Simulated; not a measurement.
# LiBe16Se16 (cell charge +1, with a compensating background) (cell with a defect): what the fields show

The calculation's input:

```
crystal:
  lattice:
    - [-5.1287175262, -5.1287175262, -5.1287175262]
    - [-5.1287175262, 5.1287175262, 5.1287175262]
    - [5.1287175262, 5.1287175262, -5.1287175262]
  atoms:
    - { symbol: Be, position: [0.7512242902, 0.0, 0.2509369877] }
    - { symbol: Be, position: [0.5009369877, 0.0, 0.5012242902] }
    - { symbol: Be, position: [0.25, 0.0, 0.7359333886] }
    - { symbol: Be, position: [0.7487757098, 0.4987757098, 0.7497126975] }
    - { symbol: Be, position: [0.7512242902, 0.2509369877, 0.0] }
    - { symbol: Be, position: [0.5140666114, 0.2640666114, 0.2640666114] }
    - { symbol: Be, position: [0.25, 0.2509369877, 0.5012242902] }
    - { symbol: Be, position: [-0.0009369877, 0.2502873025, 0.7490630123] }
    - { symbol: Be, position: [-0.0140666114, 0.0, 0.0] }
    - { symbol: Be, position: [0.7487757098, 0.7497126975, 0.4987757098] }
    - { symbol: Be, position: [0.5002873025, 0.7490630123, 0.7490630123] }
    - { symbol: Be, position: [0.5009369877, 0.5012242902, 0.0] }
    - { symbol: Be, position: [0.25, 0.5012242902, 0.2509369877] }
    - { symbol: Be, position: [-0.0002873025, 0.4987757098, 0.4987757098] }
    - { symbol: Be, position: [0.25, 0.7359333886, 0.0] }
    - { symbol: Be, position: [-0.0009369877, 0.7490630123, 0.2502873025] }
    - { symbol: Se, position: [0.5007275768, 0.0, 0.2507275768] }
    - { symbol: Se, position: [0.25, 0.0, 0.4939010389] }
    - { symbol: Se, position: [-0.0007275768, 0.0, 0.7492724232] }
    - { symbol: Se, position: [0.5, 0.5, 0.75] }
    - { symbol: Se, position: [0.5007275768, 0.2507275768, 0.0] }
    - { symbol: Se, position: [0.25, 0.2507275768, 0.2507275768] }
    - { symbol: Se, position: [0.0, 0.25, 0.5] }
    - { symbol: Se, position: [0.75, 0.25, 0.75] }
    - { symbol: Se, position: [0.7439010389, 0.0, 0.0] }
    - { symbol: Se, position: [0.5, 0.75, 0.5] }
    - { symbol: Se, position: [0.25, 0.7492724232, 0.7492724232] }
    - { symbol: Se, position: [0.25, 0.4939010389, 0.0] }
    - { symbol: Se, position: [0.0, 0.5, 0.25] }
    - { symbol: Se, position: [0.7560989611, 0.5060989611, 0.5060989611] }
    - { symbol: Se, position: [-0.0007275768, 0.7492724232, 0.0] }
    - { symbol: Se, position: [0.75, 0.75, 0.25] }
    - { symbol: Li, position: [0.25, 0.0, 0.0] }
  host:
    lattice:
      - [0.0, 2.5643587631, 2.5643587631]
      - [2.5643587631, 0.0, 2.5643587631]
      - [2.5643587631, 2.5643587631, 0.0]
    atoms:
      - { symbol: Be, position: [0.0, 0.0, 0.0] }
      - { symbol: Se, position: [0.25, 0.25, 0.25] }
total_charge: 1
basis:
  ecutwfc: 420
  xc_grid: 2
kpoints:
  mp_grid: { grid: [2, 2, 2], shift: [0.5, 0.5, 0.5] }
hamiltonian:
  xc: pbesol
scf:
  occupations: { method: gaussian, width: 0.01 }
output:
  forces: true
  stress: false
  eigenvalues: true
  charged_corrections:
    defect_position: [0.25, 0.0, 0.0]
    epsilon: [[7.7419, 0.0, 0.0], [0.0, 7.7419, 0.0], [0.0, 0.0, 7.7419]]
  write_density: true
  write_potential: true
  elf: true
  volumetric_format: npy
relax:
  adjacent_minimum: "off"
  f_tol: 0.025
  max_steps: 45
```

Run with:

```sh
dft run input.yaml --threads 4 --pin off --max-ram 6144MiB --backend cpu --events-out ev --progress --plain --runs-dir out
```

The fields are those of the relaxed geometry.

Theory: DFT PBEsol, scalar-relativistic, plane waves, PAW.

In a PAW calculation such maps are meaningful between the atoms, not at the nuclei.

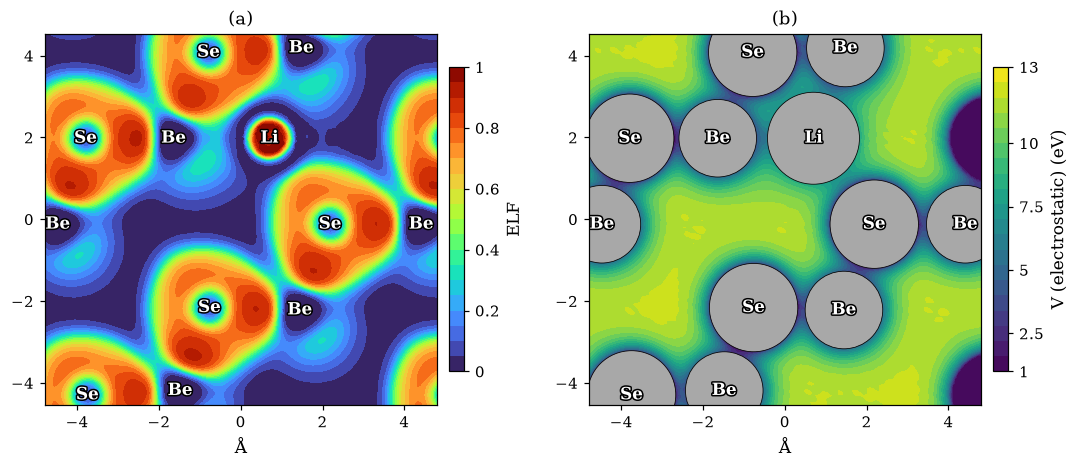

Figure 1. (a) electron localisation function; (b) electrostatic potential energy of an electron on the (101̄) plane of the calculation cell. Grey discs cover the atomic cores in the potential map.

What does the map show?

The plane passes through Be, Se and Li nuclei. Be–Se (2.15 Å): the ELF peaks at about 0.90 between the atoms: a shared but strongly polarised pair. Li–Se (2.57 Å): the ELF is about 0.70 at the midpoint (a closed-shell, largely ionic contact). Be–Se (2.21 Å): the ELF peaks at about 0.90 between the atoms, as expected for a polar covalent bond. Be–Se (2.27 Å): the ELF peaks at about 0.90 between the atoms. The features right at Li lie inside the PAW spheres, where the map follows smoothed inner orbitals and isn't to be read closely. Outside the cores the potential energy rises away from the atoms and is highest about 2.1 Å from the nearest atoms; its zero is arbitrary.

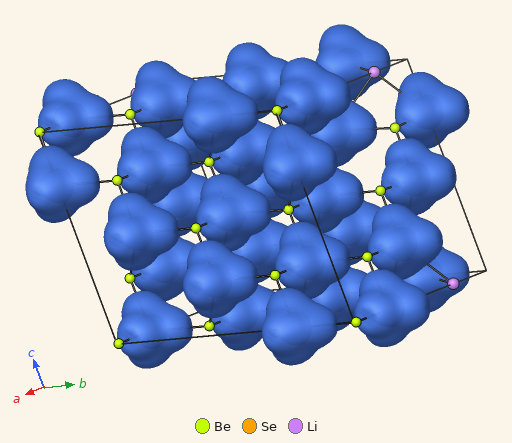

Figure 2. Isosurface of the electron localisation function at 0.7 (blue), seen at an oblique angle. Core shells and regions of very low density are left out. Sticks mark near contacts.

Identify the bonds, lone pairs and shells in this picture.

The ELF exceeds this value in 16 regions wrapped around Se (the valence shell of each), counted in one cell of 33 atoms. Any copies at cell faces, edges or corners count once.

Metal or insulator at this level of theory?

It is gapped, with a Kohn–Sham gap of 3.5 eV at the computed k-points, an upper bound to the gap of this method.

Timing: the PBEsol relaxation behind this (33 atoms in its input) took 19 s (wall time) on 4 threads of Arm Neoverse V2, with a peak memory of 1.2 GiB. The machine was shared, and the program was a development build.
